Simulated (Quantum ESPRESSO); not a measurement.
# InAs (P6_3mc) in Quantum ESPRESSO: convergence with wavefunction cutoff

Aim: find how far wavefunction cutoff must go before the results for InAs settle, at PBE. This setting moves, with any that are tied to it; all else stays.

Everything below comes from runs of Quantum ESPRESSO 7.5. Logs are shortened: lines on timing, memory, paths and dates and some standing lists are left out, and cuts for length are marked.

## Step 1: The structure

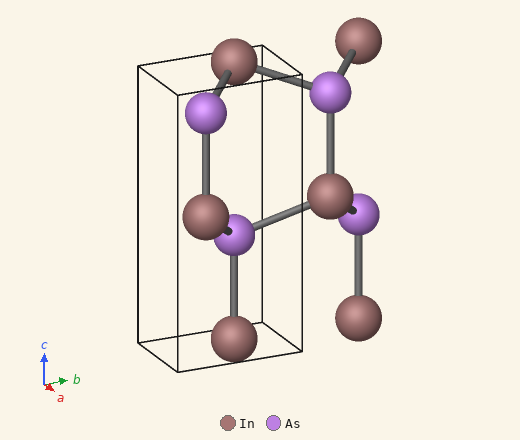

The structure, seen slightly off an axis (indium brown, arsenic purple).

Measurements of this composition are mostly on another form, of space group No. 216.

## Step 2: With wavefunction cutoff 18 Ry

pw.in reads:

```
&CONTROL
  calculation = 'scf'
  prefix = 'pwscf'
  outdir = './tmp'
  pseudo_dir = './pseudo'
  tprnfor = .true.
  tstress = .true.
  disk_io = 'nowf'
/
&SYSTEM
  ibrav = 0
  nat = 4
  ntyp = 2
  ecutwfc = 18
  ecutrho = 360
  nbnd = 26
  occupations = 'smearing'
  smearing = 'mv'
  degauss = 0.00734986
/
&ELECTRONS
  conv_thr = 8d-10
  electron_maxstep = 120
  mixing_beta = 0.5
/
ATOMIC_SPECIES
In   114.8180 in_pbe_v1.4.uspp.F.UPF
As    74.9216 as_pbe_v1.uspp.F.UPF
CELL_PARAMETERS angstrom
   4.3113997005    0.0000000000    0.0000000000
  -2.1556998503    3.7337816665    0.0000000000
   0.0000000000    0.0000000000    7.0887855800
ATOMIC_POSITIONS crystal
In     0.3333333333    0.6666666667    0.0005881400
In     0.6666666667    0.3333333333    0.5005881400
As     0.3333333333    0.6666666667    0.3749118600
As     0.6666666667    0.3333333333    0.8749118600
K_POINTS automatic
7 7 4 0 0 0
```

Potentials or basis: GBRV 1.5 PBE.

Started as:

```console
$ OMP_NUM_THREADS=1 pw.x -in pw.in > pw.out
```

Wall time 32 s (1 thread of Arm Neoverse V1, shared host); peak memory 0.35 GiB.

What came out:

```yaml
Free_energy: -4683.4911 eV
Pressure: -255.3 GPa
Largest_force: 0.005 eV/Å
Band_gap_on_the_k_mesh: none (metal or under the smearing width)
```

## Step 3: With wavefunction cutoff 22 Ry

pw.in: that of step 2 with these lines changed.

```diff
@@ -13,3 +13,3 @@
   ntyp = 2
-  ecutwfc = 18
+  ecutwfc = 22
   ecutrho = 360
```

Potentials or basis: GBRV 1.5 PBE.

Started as:

```console
$ OMP_NUM_THREADS=1 pw.x -in pw.in > pw.out
```

Run time: 30 s. Hardware: 1 thread of Arm Neoverse V1, shared host; peak memory 0.35 GiB.

What came out:

```
Free energy            : -4717.7568 eV
Pressure               : -83.8 GPa
Largest force          : 0.008 eV/Å
Band gap on the k mesh : none (metal or under the smearing width)
```

## Step 4: With wavefunction cutoff 27 Ry

pw.in: that of step 3 with these lines changed.

```diff
@@ -13,3 +13,3 @@
   ntyp = 2
-  ecutwfc = 22
+  ecutwfc = 27
   ecutrho = 360
```

Started as:

```console
$ OMP_NUM_THREADS=1 pw.x -in pw.in > pw.out
```

Run time: 38 s. Hardware: 1 thread of Arm Neoverse V1, shared host; peak memory 0.36 GiB.

What came out:

* Free energy: -4727.5397 eV
* Pressure: -14.4 GPa
* Largest force: 0.010 eV/Å
* Band gap on the k mesh: none (metal or under the smearing width)

## Step 5: With wavefunction cutoff 31 Ry

pw.in: that of step 4 with these lines changed.

```diff
@@ -13,3 +13,3 @@
   ntyp = 2
-  ecutwfc = 27
+  ecutwfc = 31
   ecutrho = 360
```

Started as:

```console
$ OMP_NUM_THREADS=1 pw.x -in pw.in > pw.out
```

Wall time 41 s (1 thread of Arm Neoverse V1, shared host); peak memory 0.36 GiB.

What came out:

| Quantity | Value |
| --- | --- |
| Free energy | -4728.7089 eV |
| Pressure | -0.2 GPa |
| Largest force | 0.009 eV/Å |
| Band gap on the k mesh | none (metal or under the smearing width) |

## Step 6: With wavefunction cutoff 36 Ry

pw.in: that of step 5 with these lines changed.

```diff
@@ -13,3 +13,3 @@
   ntyp = 2
-  ecutwfc = 31
+  ecutwfc = 36
   ecutrho = 360
```

Potentials or basis: GBRV 1.5 PBE.

Started as:

```console
$ OMP_NUM_THREADS=1 pw.x -in pw.in > pw.out
```

Wall time 45 s (1 thread of Arm Neoverse V1, shared host); peak memory 0.37 GiB.

The run converged. Its results:

| Item | Value |
| --- | --- |
| Free energy | -4728.7997 eV |
| Pressure | 2.0 GPa |
| Largest force | 0.009 eV/Å |
| Band gap on the k mesh | none (metal or under the smearing width) |

## Step 7: With wavefunction cutoff 40 Ry

pw.in: that of step 6 with these lines changed.

```diff
@@ -13,3 +13,3 @@
   ntyp = 2
-  ecutwfc = 36
+  ecutwfc = 40
   ecutrho = 360
```

Started as:

```console
$ OMP_NUM_THREADS=1 pw.x -in pw.in > pw.out
```

Wall time 58 s (1 thread of Arm Neoverse V1, shared host); peak memory 0.37 GiB.

Results (log left out):

* Free energy: -4728.8343 eV
* Pressure: 1.5 GPa
* Largest force: 0.009 eV/Å
* Band gap on the k mesh: none (metal or under the smearing width)

## Step 8: With wavefunction cutoff 45 Ry

pw.in: that of step 7 with these lines changed.

```diff
@@ -13,3 +13,3 @@
   ntyp = 2
-  ecutwfc = 40
+  ecutwfc = 45
   ecutrho = 360
```

Started as:

```console
$ OMP_NUM_THREADS=1 pw.x -in pw.in > pw.out
```

It took 62 s on 1 thread of Arm Neoverse V1, shared host; peak memory 0.38 GiB.

Results (log left out):

| Item | Value |
| --- | --- |
| Free energy | -4728.9077 eV |
| Pressure | 1.6 GPa |
| Largest force | 0.009 eV/Å |
| Band gap on the k mesh | none (metal or under the smearing width) |

## Step 9: With wavefunction cutoff 54 Ry

pw.in: that of step 8 with these lines changed.

```diff
@@ -13,4 +13,4 @@
   ntyp = 2
-  ecutwfc = 45
-  ecutrho = 360
+  ecutwfc = 54
+  ecutrho = 432
   nbnd = 26
```

Potentials or basis: GBRV 1.5 PBE.

Started as:

```console
$ OMP_NUM_THREADS=1 pw.x -in pw.in > pw.out
```

It took 85 s on 1 thread of Arm Neoverse V1, shared host; peak memory 0.49 GiB.

The run converged. Its results:

| Property | Result |
| --- | --- |
| Free energy | -4728.9403 eV |
| Pressure | 2.0 GPa |
| Largest force | 0.009 eV/Å |
| Band gap on the k mesh | none (metal or under the smearing width) |

## Step 10: With wavefunction cutoff 68 Ry

pw.in: that of step 9 with these lines changed.

```diff
@@ -13,4 +13,4 @@
   ntyp = 2
-  ecutwfc = 54
-  ecutrho = 432
+  ecutwfc = 68
+  ecutrho = 544
   nbnd = 26
```

Potentials or basis: GBRV 1.5 PBE.

Started as:

```console
$ OMP_NUM_THREADS=1 pw.x -in pw.in > pw.out
```

pw.out:

```text
This program is part of the open-source Quantum ESPRESSO suite
     for quantum simulation of materials; please cite
[... 9 lines left out ...]
     --------------------
     sticks:   dense  smooth     PW     G-vecs:    dense   smooth      PW
     Sum        2491    1261    349               165033    58427    8725

     Using Slab Decomposition

     bravais-lattice index     =            0
     lattice parameter (alat)  =       8.1474  a.u.
     unit-cell volume          =     770.0797 (a.u.)^3
     number of atoms/cell      =            4
     number of atomic types    =            2
     number of electrons       =        36.00
     number of Kohn-Sham states=           26
     kinetic-energy cutoff     =      68.0000  Ry
     charge density cutoff     =     544.0000  Ry
     scf convergence threshold =      8.0E-10
     mixing beta               =       0.5000
     number of iterations used =            8  plain     mixing
     Exchange-correlation= SLA  PW   PBE  PBE
                           (   1   4   3   4   0   0   0)

     celldm(1)=   8.147365  celldm(2)=   0.000000  celldm(3)=   0.000000
     celldm(4)=   0.000000  celldm(5)=   0.000000  celldm(6)=   0.000000

     crystal axes: (cart. coord. in units of alat)
               a(1) = (   1.000000   0.000000   0.000000 )
               a(2) = (  -0.500000   0.866025   0.000000 )
               a(3) = (   0.000000   0.000000   1.644196 )

     reciprocal axes: (cart. coord. in units 2 pi/alat)
               b(1) = (  1.000000  0.577350 -0.000000 )
               b(2) = (  0.000000  1.154701  0.000000 )
               b(3) = (  0.000000 -0.000000  0.608200 )

     PseudoPot. # 1 for In read from file:
     in_pbe_v1.4.uspp.F.UPF
     Pseudo is Ultrasoft + core correction, Zval = 13.0
     Generated by new atomic code, or converted to UPF format
     Using radial grid of  889 points,  6 beta functions with:
                l(1) =   0
                l(2) =   0
                l(3) =   1
                l(4) =   1
                l(5) =   2
                l(6) =   2
     Q(r) pseudized with  6 coefficients,  rinner =    1.400   1.400   1.400
                                                       1.400   1.400

     PseudoPot. # 2 for As read from file:
     as_pbe_v1.uspp.F.UPF
     Pseudo is Ultrasoft + core correction, Zval =  5.0
     Generated by new atomic code, or converted to UPF format
     Using radial grid of  875 points,  6 beta functions with:
                l(1) =   0
                l(2) =   0
                l(3) =   1
                l(4) =   1
                l(5) =   2
                l(6) =   2
     Q(r) pseudized with  8 coefficients,  rinner =    1.300   1.300   1.300
                                                       1.300   1.300

     atomic species   valence    mass     pseudopotential
     In               13.00   114.81800     In( 1.00)
     As                5.00    74.92160     As( 1.00)

     12 Sym. Ops. (no inversion) found ( 6 have fractional translation)

   Cartesian axes

     site n.     atom                  positions (alat units)
         1        In     tau(   1) = (  -0.0000000   0.5773503   0.0009670  )
         2        In     tau(   2) = (   0.5000000   0.2886751   0.8230650  )
         3        As     tau(   3) = (  -0.0000000   0.5773503   0.6164285  )
         4        As     tau(   4) = (   0.5000000   0.2886751   1.4385265  )

     number of k points=    24  Marzari-Vanderbilt smearing, width (Ry)=  0.0073
                       cart. coord. in units 2pi/alat
        k(    1) = (   0.0000000   0.0000000   0.0000000), wk =   0.0102041
        k(    2) = (   0.0000000   0.0000000   0.1520500), wk =   0.0204082
        k(    3) = (   0.0000000   0.0000000  -0.3041000), wk =   0.0102041
        k(    4) = (   0.0000000   0.1649572   0.0000000), wk =   0.0612245
        k(    5) = (   0.0000000   0.1649572   0.1520500), wk =   0.1224490
        k(    6) = (   0.0000000   0.1649572  -0.3041000), wk =   0.0612245
[... 16 lines left out ...]
        k(   23) = (   0.2857143   0.4948717   0.1520500), wk =   0.1224490
        k(   24) = (   0.2857143   0.4948717  -0.3041000), wk =   0.0612245

     Dense  grid:   165033 G-vectors     FFT dimensions: (  64,  64, 100)

     Smooth grid:    58427 G-vectors     FFT dimensions: (  45,  45,  72)

     Initial potential from superposition of free atoms

     starting charge      32.9995, renormalised to      36.0000
     Starting wfcs are   26 randomized atomic wfcs

     Self-consistent Calculation

     iteration #  1     ecut=    68.00 Ry     beta= 0.50
     Davidson diagonalization with overlap
     ethr =  1.00E-02,  avg # of iterations =  4.8

     total energy              =    -345.79643774 Ry
     estimated scf accuracy    <       5.01484551 Ry

     iteration #  2     ecut=    68.00 Ry     beta= 0.50
     Davidson diagonalization with overlap
     ethr =  1.00E-02,  avg # of iterations =  2.0

     total energy              =    -347.49765029 Ry
     estimated scf accuracy    <       0.46523321 Ry

     iteration #  3     ecut=    68.00 Ry     beta= 0.50
     Davidson diagonalization with overlap
     ethr =  1.29E-03,  avg # of iterations =  2.0
[... 29 lines left out ...]
     total energy              =    -347.57826049 Ry
     estimated scf accuracy    <       0.00000010 Ry

     iteration #  8     ecut=    68.00 Ry     beta= 0.50
     Davidson diagonalization with overlap
     ethr =  2.66E-10,  avg # of iterations =  5.5

     total energy              =    -347.57826064 Ry
     estimated scf accuracy    <       0.00000004 Ry

     iteration #  9     ecut=    68.00 Ry     beta= 0.50
     Davidson diagonalization with overlap
     ethr =  1.10E-10,  avg # of iterations =  2.0

     End of self-consistent calculation

          k = 0.0000 0.0000 0.0000 (  7343 PWs)   bands (ev):

    -8.1853  -8.0778  -8.0736  -8.0736  -8.0561  -8.0561  -7.9763  -7.9763
    -7.9554  -7.9554  -5.4178  -4.0424   0.6409   5.3022   5.3022   5.9533
     6.2163   6.3125   6.3125   6.9753  10.0480  10.0480  10.3342  11.5809
    11.5809  13.8377

          k = 0.0000 0.0000 0.1521 (  7331 PWs)   bands (ev):

    -8.1702  -8.0944  -8.0715  -8.0715  -8.0592  -8.0592  -7.9727  -7.9727
    -7.9580  -7.9580  -5.2668  -4.3220   1.2130   4.3100   5.4257   5.4257
     6.1323   6.1323   7.1302   7.4429  10.2163  10.2244  10.2244  11.2660
    11.2660  12.8835

          k = 0.0000 0.0000-0.3041 (  7308 PWs)   bands (ev):

    -8.1329  -8.1329  -8.0658  -8.0658  -8.0658  -8.0658  -7.9648  -7.9648
    -7.9648  -7.9648  -4.8517  -4.8517   2.5886   2.5886   5.7519   5.7519
     5.7519   5.7519   7.5096   7.5096  10.6860  10.6860  10.6860  10.6860
    11.2320  11.2320
[... 136 lines left out ...]
    -8.2167  -8.2020  -8.0479  -8.0326  -8.0232  -8.0218  -7.9760  -7.9734
    -7.9653  -7.9581  -3.8182  -3.5578   0.6746   1.0124   2.9243   3.9108
     3.9886   4.6480   8.9193   9.4373   9.7832  11.3155  11.3803  12.3020
    13.0774  13.2088

          k = 0.2857 0.4949-0.3041 (  7294 PWs)   bands (ev):

    -8.2082  -8.2082  -8.0343  -8.0343  -8.0295  -8.0295  -7.9726  -7.9726
    -7.9634  -7.9634  -3.6857  -3.6857   0.7053   0.7053   3.3625   3.3625
     4.8223   4.8223   8.4313   8.4313  10.8909  10.8909  11.5430  11.5430
    12.7747  12.7747

     the Fermi energy is     6.2829 ev

!    total energy              =    -347.57826065 Ry
     estimated scf accuracy    <          2.0E-10 Ry
     smearing contrib. (-TS)   =       0.00008658 Ry
     internal energy E=F+TS    =    -347.57834722 Ry

     The total energy is F=E-TS. E is the sum of the following terms:
     one-electron contribution =    -121.11476497 Ry
     hartree contribution      =      84.21708878 Ry
     xc contribution           =    -138.75548652 Ry
     ewald contribution        =    -171.92518451 Ry

     convergence has been achieved in   9 iterations

     Forces acting on atoms (cartesian axes, Ry/au):

     atom    1 type  1   force =    -0.00000000   -0.00000000    0.00033080
     atom    2 type  1   force =     0.00000000   -0.00000000    0.00033080
     atom    3 type  2   force =    -0.00000000   -0.00000000   -0.00033080
     atom    4 type  2   force =     0.00000000    0.00000000   -0.00033080

     Total force =     0.000662     Total SCF correction =     0.000003

     Computing stress (Cartesian axis) and pressure

          total   stress  (Ry/bohr**3)                   (kbar)     P=       13.14
   0.00009106   0.00000000  -0.00000000           13.40        0.00       -0.00
   0.00000000   0.00009106  -0.00000000            0.00       13.40       -0.00
   0.00000000   0.00000000   0.00008585            0.00        0.00       12.63

=------------------------------------------------------------------------------=
   JOB DONE.
=------------------------------------------------------------------------------=
```

Run time: 2 min. Hardware: 1 thread of Arm Neoverse V1, shared host; peak memory 0.69 GiB.

Results:

```yaml
Free_energy: -4729.0432 eV
Pressure: 1.3 GPa
Largest_force: 0.009 eV/Å
Band_gap_on_the_k_mesh: none (metal or under the smearing width)
```

## Step 11: Result

```tsv
wavefunction cutoff	energy less the tightest run, at zero smearing (meV/atom)	pressure (GPa)	largest force (eV/Å)	SCF cycles	CPU time (s)	peak memory (GiB)
18 Ry	11388.02	-255.33	0.005	10	32	0.35
22 Ry	2821.58	-83.79	0.008	9	30	0.35
27 Ry	375.86	-14.40	0.010	9	38	0.36
31 Ry	83.56	-0.20	0.009	9	41	0.36
36 Ry	60.85	2.00	0.009	9	45	0.37
40 Ry	52.22	1.52	0.009	9	57	0.37
45 Ry	33.86	1.58	0.009	9	62	0.38
54 Ry	25.71	2.02	0.009	10	85	0.49
68 Ry	0.00	1.31	0.009	9	120	0.69
```

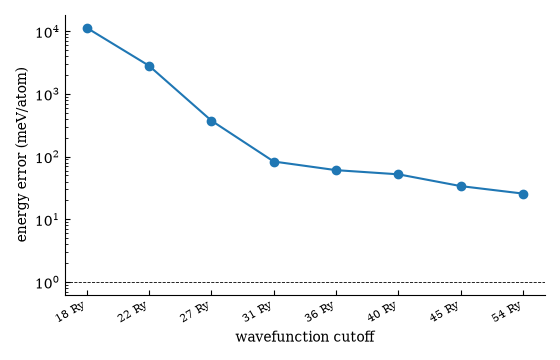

Size of the energy error against the tightest run, which is left out; errors under 0.01 meV/atom are drawn at 0.01, and the dashed line marks 1 meV/atom.

Against the tightest run, the largest force stays within 0.005 eV/Å from 18 Ry on. Not settled before the last step: the energy (to 1 meV/atom), the pressure (to 0.1 GPa). The tightest run that finished is the yardstick and may itself not be fully converged.
